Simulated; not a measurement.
Run report: WS2, geometry relaxation (part 2 of 2)

Continued. System: WS2 (R3m, 3 atoms in the cell). Method: DFT PBEsol, scalar-relativistic, plane waves, PAW, no spin polarisation; cutoff 420 eV, 12×12×12 k-mesh, Gaussian smearing of 0.02 eV. The structure derives from a Materials Project entry.

Geometry of the input (Å; fractional positions):
```
1.5924  0.9194  6.4898
-1.5924  0.9194  6.4898
0.0000  -1.8388  6.4898
W  0.0007  0.0007  0.0007
S  0.4141  0.4141  0.4141
S  0.2539  0.2539  0.2539
```

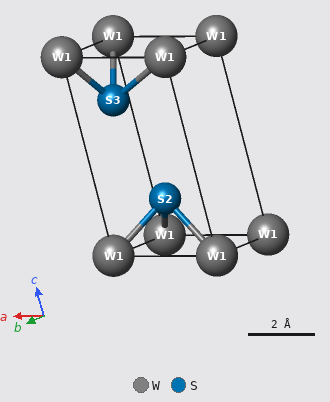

*The geometry at step 4 of the log (ball-and-stick view of the reduced cell, seen at an oblique angle; atoms are numbered from 1 in the order of the input).*

What the program printed, continued:
```
SCF iter   1: F=—  HF=-12029.076431 eV  |F-HF|=—  |Δ(HF+E_count)|=         —  Δρ=5.61e-5  dr2=2.40e-7  ethr=4.13e-7  ⟨swp⟩=3.0  Hψ=27902  notcnv=0
preconditioner: auto → none  [insulator: Δε(μ)=1.159 eV  Ē_g=8.864 eV  σ=0.020 eV  W_gap=1.00  n_scr=16 (ndim 8)  ℏωp=21.3 eV  f_vac=0.024  D(μ)=0.00/eV (n_scr^D=0)  ε∞_Penn≈6.8]
SCF iter   2: F=—  HF=-12029.076455 eV  |F-HF|=—  |Δ(HF+E_count)|=   2.39e-5  Δρ=2.74e-5  dr2=5.40e-8  ethr=9.25e-10  ⟨swp⟩=3.1  Hψ=6545  notcnv=0
SCF iter   3: F=—  HF=-12029.076455 eV  |F-HF|=—  |Δ(HF+E_count)|=   2.67e-8  Δρ=4.17e-6  dr2=3.77e-8  ethr=2.08e-10  ⟨swp⟩=2.0  Hψ=5670  notcnv=0
SCF iter   4: F=—  HF=-12029.076455 eV  |F-HF|=—  |Δ(HF+E_count)|=   5.73e-9  Δρ=2.36e-6  dr2=5.70e-9  ethr=1.45e-10  ⟨swp⟩=2.0  Hψ=4372  notcnv=0
SCF iter   5: F=—  HF=-12029.076455 eV  |F-HF|=—  |Δ(HF+E_count)|=  6.86e-10  Δρ=8.84e-7  dr2=3.12e-10  ethr=2.19e-11  ⟨swp⟩=2.4  Hψ=4175  notcnv=0
SCF iter   6: F=—  HF=-12029.076455 eV  |F-HF|=—  |Δ(HF+E_count)|=  2.00e-11  Δρ=4.52e-7  dr2=1.84e-10  ethr=1.20e-12  ⟨swp⟩=2.0  Hψ=4648  notcnv=0
SCF iter   7: F=-12029.076455 eV  HF=-12029.076455 eV  |F-HF|=3.64e-12  |Δ(HF+E_count)|=  1.27e-11  Δρ=1.04e-7  dr2=2.19e-12  ethr=1.00e-12  ⟨swp⟩=5.9  Hψ=16840  notcnv=0
SCF 7 converged in 7 iterations: F = -12029.076455 eV  dr2 = 2.19e-12
relax step   7: F+E_penalty+E_count = -12029.07645462 eV  Δ(F+E_penalty+E_count) = +3.191e-4 eV  max|allowed force component| = 8.276e-5 eV/Å  Δτ_max = 0.0000 Å  P = -0.007 GPa  Ω = 54.772 Å³  stress off target by 1.93e-2 GPa  SCF on the basis re-selected at this cell (its energy is not comparable with the rows above)  (7 SCF iters)
```

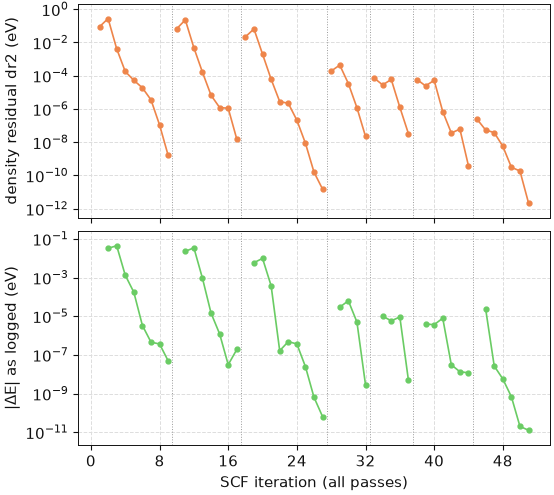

*Convergence of the self-consistent field: density residual dr2 and size of the energy change against the SCF iteration. The dotted lines part the SCF passes of the relaxation: geometry steps, rejected trials and re-solves on a re-selected basis.*

The 7 passes take 5 to 10 iterations each, 51 in all.

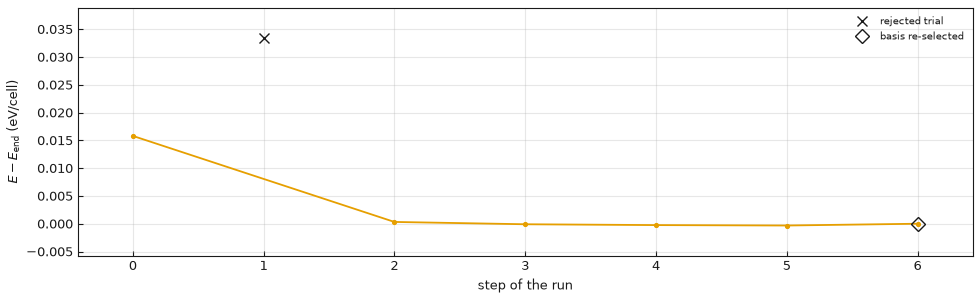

*Progress of the relaxation, step by step (the first geometry is step 0 here and step 1 in the log).*

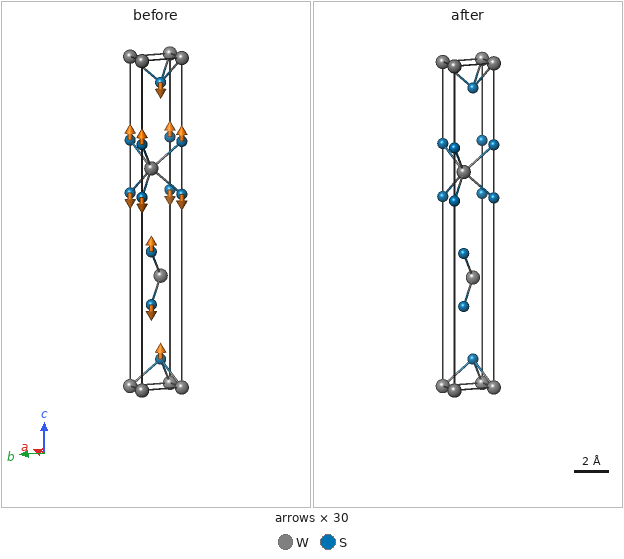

*Before (left) and after (right) the relaxation, at one scale (ball-and-stick view of the cell 3 times as large as that of the calculation, set on its symmetry axes, seen at an oblique angle). The orange arrows give the displacements (without the part carried along by the change of the cell), magnified 30 times.*

The energy falls by 16.1 meV per cell of the calculation in 5 geometry steps. Largest force component: 0.12 eV/Å at the start, under 0.0001 eV/Å at the end. Pressure: −2.88 GPa at the start and −0.01 GPa at the end. The line search rejected the trial step at point 1 (counted from 0) and went back. The largest moves relative to the cell, 0.033 Å, are those of S2 and S3. W stays in place. Cell: a = b 3.185 → 3.147 Å (−1.2 %), c 19.469 → 19.155 Å (−1.6 %). Volume −3.9 %. Distances before and after: W1–S2 2.411 → 2.399 Å. The space group stays R3m (No. 160). A last SCF at the same geometry on a re-selected plane-wave basis shifts the energy by +0.3 meV per cell of the calculation. (Atoms are counted from 1 in the order of the input.)

```
basis re-selected at this cell: Δ(F+E_penalty+E_count) = +3.191e-4 eV, ΔP = -0.001 GPa vs the last step (what re-selecting the basis moved, of the pressure what is left beyond the Pulay correction that the steps carried, after the strain that the cell walked since its last selection, with what the two solves' SCF thresholds leave and, on support functions, any second-order correction that the steps lacked; it is no measure of the basis error at this ecutwfc). The dense FFT grid was sized anew with the basis: this SCF ran on 24×45×24 points, the steps before it on 24×48×24, so part of this shift can come from that change (see relax.cell in the input reference). This SCF's stress stands 1.93e-2 GPa from its target on what of the cell is left free (relax.cell.stress_tol is 5.00e-2 GPa) and its largest allowed force component is 8.28e-5 eV/Å (relax.f_tol is 5.00e-3 eV/Å): within both
SCF converged after 7 iterations
Free energy (F): -12029.076455 eV
Harris-Foulkes:  -12029.076455 eV  (|F-HF|=3.64e-12)
Internal energy: -12029.076455 eV  (E = F + TS)
E sigma→0 (E₀):  -12029.076455 eV
Fermi energy:    11.592458 eV
--- Per-component energies (eV) ---
  E_band       = -201.415831
  E_kinetic    = 666.960583
  E_local      = -1914.507161  (includes V_loc(G=0)·N_el)
  E_nonlocal   = 60.336010
  E_hartree    = 769.140019
  E_xc         = -458.760378
  E_vxc        = -415.062880  (∫ρ·V_xc dr)
  E_paw        = -9604.530824  (= ΣΔE_a)
  E_vpaw       = -137.422321  (= ΣTr[D̂ρ^β])
  E_aug_tail   = -0.000067  (compensation charges beyond the density's cutoff)
  E_ewald      = -1548.060328
  E_core_change = 0.345691  (= ΣΔE_core)
  E_smearing   = -0.000000  (= −TS)
  E_closure    = 0.000000  (closes the sum)
  Σ components = -12029.076455   (vs F -12029.076455, Δ=0.00e0)
--- Forces (eV/Å), atoms counted from 1 ---
  atom   1  W      0.00000000    -0.00000000    -0.00002414
  atom   2  S     -0.00000000     0.00000000     0.00008302
  atom   3  S      0.00000000    -0.00000000    -0.00005810
  max |Σ_I F_I| component: 7.83e-7 eV/Å
--- Stress (GPa, compression-positive) ---
       -0.001156       0.000000      -0.000000
        0.000000      -0.001156      -0.000000
       -0.000000      -0.000000      -0.019258
  P = ⅓ Tr σ = -0.0072 GPa (-0.072 kbar)
--- Band table (eV; the first three rows and the last of 189) ---
  k-point 0: bands = ["-63.3516", "-27.6661", "-27.4688", "-27.4688", "-4.4812", "-2.5718", "3.5882", "7.6382", "7.6382", "8.9064", "8.9064", "9.3361", "9.8977", "13.4385", "13.4385", "13.6941", "13.6941"]
  k-point 1: bands = ["-63.3502", "-27.6614", "-27.4949", "-27.4748", "-4.3594", "-2.5338", "3.7363", "7.3311", "7.7584", "8.3531", "8.7155", "9.5882", "9.9416", "13.2945", "13.3868", "13.5794", "13.6673"]
  k-point 2: bands = ["-63.3466", "-27.6484", "-27.5657", "-27.4913", "-4.0117", "-2.4251", "4.1387", "6.6215", "7.5439", "8.0908", "8.2732", "9.5292", "9.8841", "12.6687", "13.3587", "13.5294", "14.1529"]
  k-point 188: bands = ["-63.3516", "-27.6662", "-27.4688", "-27.4688", "-4.3365", "-2.8586", "4.3611", "7.4407", "7.6289", "7.6289", "8.9263", "8.9263", "11.0131", "13.4984", "13.4984", "13.6053", "13.6053"]
--- Relaxed structure (6 steps of the walk, 5 accepted, 1 SCFs on fresh bases) ---
  F+E_penalty+E_count = -12029.07645462 eV   max|allowed force component| = 8.276e-5 eV/Å   (the final SCF, on the basis selected at the relaxed cell)
  cell:  # Å, volume = 54.7723 Å³
    - [1.5736392950814269, 0.9085410706390322, 6.384982942218465]
    - [-1.5736392950814269, 0.9085410706390322, 6.384982942218465]
    - [-5.910424849382458e-18, -1.8170821412288722, 6.384982942225465]
  atoms:
    - { symbol: W, position: [0.0006717625585454563, 0.0006717625585454563, 0.0006717625585454563] }
    - { symbol: S, position: [0.4158129163266207, 0.4158129163266207, 0.4158129163266207] }
    - { symbol: S, position: [0.2522153211148339, 0.2522153211148339, 0.2522153211148339] }
```

Trajectory as extended XYZ (Å, eV, eV/Å), 7 frames, from step=1 to step=7:
```
3
Lattice="1.5924 0.9194 6.4898 -1.5924 0.9194 6.4898 0.0000 -1.8388 6.4898" Properties=species:S:1:pos:R:3:forces:R:3 step=1 energy=-12029.06065 pressure_GPa=-2.88
W     0.0000    0.0000    0.0130    0.0000   0.0000   0.0058
S     0.0000    0.0000    8.0625    0.0000   0.0000  -0.1161
S     0.0000    0.0000    4.9437    0.0000   0.0000   0.1103
3
Lattice="1.5462 0.8927 6.4542 -1.5462 0.8927 6.4542 0.0000 -1.7853 6.4542" Properties=species:S:1:pos:R:3:forces:R:3 step=2 energy=-12029.04296 pressure_GPa=2.31 accepted=F
W     0.0000    0.0000    0.0131    0.0000   0.0000  -0.0058
S     0.0000    0.0000    8.0661    0.0000   0.0000  -0.2307
S     0.0000    0.0000    4.8685    0.0000   0.0000   0.2364
3
Lattice="1.5745 0.9090 6.4527 -1.5745 0.9090 6.4527 0.0000 -1.8180 6.4527" Properties=species:S:1:pos:R:3:forces:R:3 step=3 energy=-12029.07613 pressure_GPa=-0.50
W     0.0000    0.0000    0.0130    0.0000   0.0000   0.0008
S     0.0000    0.0000    8.0354    0.0000   0.0000  -0.0611
S     0.0000    0.0000    4.8964    0.0000   0.0000   0.0603
3
Lattice="1.5731 0.9083 6.4303 -1.5731 0.9083 6.4303 0.0000 -1.8165 6.4303" Properties=species:S:1:pos:R:3:forces:R:3 step=4 energy=-12029.07655 pressure_GPa=-0.07
W     0.0000    0.0000    0.0130    0.0000   0.0000   0.0000
S     0.0000    0.0000    8.0114    0.0000   0.0000  -0.0136
S     0.0000    0.0000    4.8754    0.0000   0.0000   0.0137
3
Lattice="1.5732 0.9083 6.4054 -1.5732 0.9083 6.4054 0.0000 -1.8166 6.4054" Properties=species:S:1:pos:R:3:forces:R:3 step=5 energy=-12029.07670 pressure_GPa=0.07
W     0.0000    0.0000    0.0129    0.0000   0.0000  -0.0005
S     0.0000    0.0000    7.9853    0.0000   0.0000   0.0094
S     0.0000    0.0000    4.8517    0.0000   0.0000  -0.0089
3
Lattice="1.5736 0.9085 6.3850 -1.5736 0.9085 6.3850 0.0000 -1.8171 6.3850" Properties=species:S:1:pos:R:3:forces:R:3 step=6 energy=-12029.07677 pressure_GPa=-0.01
W     0.0000    0.0000    0.0129    0.0000   0.0000   0.0000
S     0.0000    0.0000    7.9649    0.0000   0.0000  -0.0001
S     0.0000    0.0000    4.8312    0.0000   0.0000   0.0001
3
Lattice="1.5736 0.9085 6.3850 -1.5736 0.9085 6.3850 0.0000 -1.8171 6.3850" Properties=species:S:1:pos:R:3:forces:R:3 step=7 energy=-12029.07646 pressure_GPa=-0.01
W     0.0000    0.0000    0.0129    0.0000   0.0000   0.0000
S     0.0000    0.0000    7.9649    0.0000   0.0000   0.0001
S     0.0000    0.0000    4.8312    0.0000   0.0000  -0.0001
```

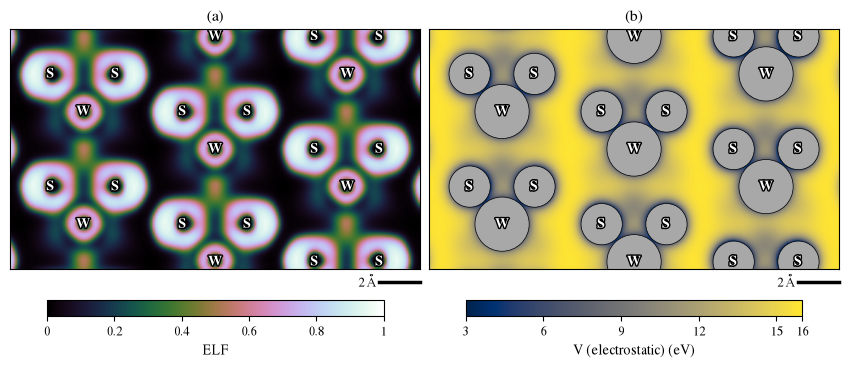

*(a) ELF; (b) electrostatic potential energy of an electron on the (110) plane of the conventional cell. Grey discs, where drawn, cover atomic cores.*

W–S (2.40 Å): the ELF is about 0.50 at the midpoint. The ELF has a maximum of about 0.55 in the space between the atoms. The strong features right at W lie inside the PAW spheres (semicore, d or f shells) and say nothing about bonding. Outside the cores the potential energy rises away from the atoms and is highest about 2.4 Å from the nearest atoms; outside the discs it spans about 13 eV, and its zero is arbitrary. The plotted fields are those of the smooth pseudo-waves, so they aren't physical inside the PAW spheres.

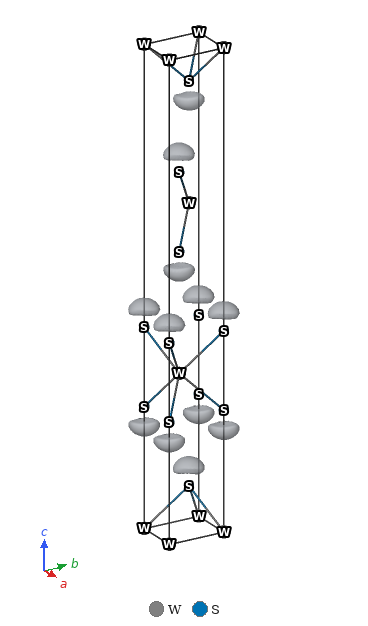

*Isosurface of the electron localisation function at 0.9 (grey), seen slightly off an axis. Only the valence region is drawn (cores and ρ < 0.01 e/Å³ removed). Sticks mark near contacts. The outline is the cell set on symmetry axes.*

Along the contacts the grid gives the following. W–S (2.40 Å): the ELF is about 0.50 at the midpoint.

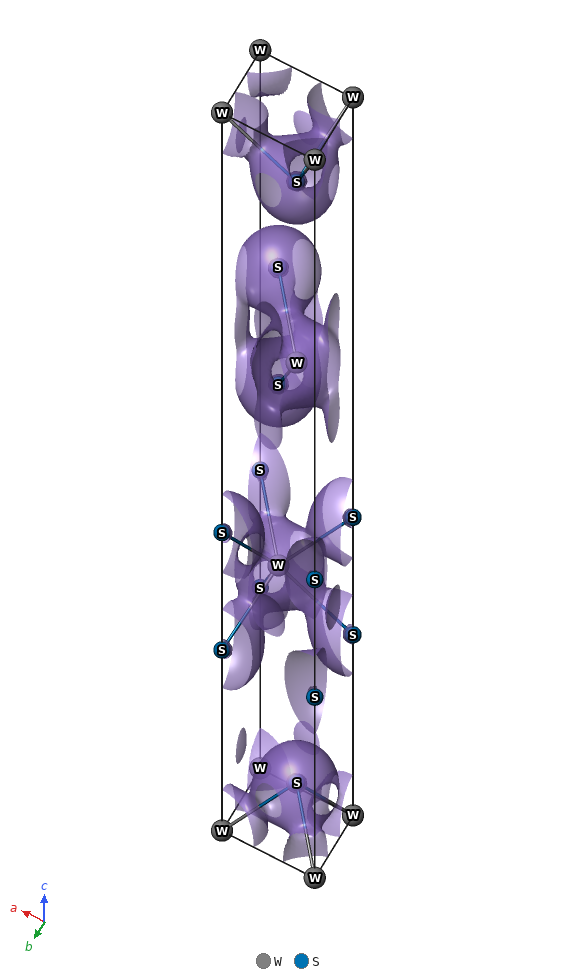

*Isosurface of the valence electron density at 0.5 e/Å³ (purple), seen at an oblique angle. Sticks mark near contacts. The outline is the cell set on symmetry axes.*

At this value the density is joined into sheets; it holds about 70 % of the electrons treated as valence (semicore included). On the grid the lowest density along these lines, outside the cores, is 0.64 e/Å³ (W–S, 2.40 Å).

Key numbers:

| quantity | value |
| --- | --- |
| outcome | converged |
| space group (tolerance 0.01 Å) | R3m (160) |
| electrons treated | 26 |
| free energy | −12029.0765 eV |
| Fermi energy | 11.592 eV |
| gap on the k-point mesh | 1.16 eV |
| pressure | −0.01 GPa |
| final volume | 54.77 Å³ |
| largest force (length of the vector) at the end | under 0.001 eV/Å |
| final cell | a = 6.639 Å, b = 6.639 Å, c = 6.639 Å, α = 27.42°, β = 27.42°, γ = 27.42° |
| wall time | 52 s (CPU time 1.7 min) |
| peak memory | 0.58 GiB |

Notes:

Spin–orbit coupling is left out, which matters for W.
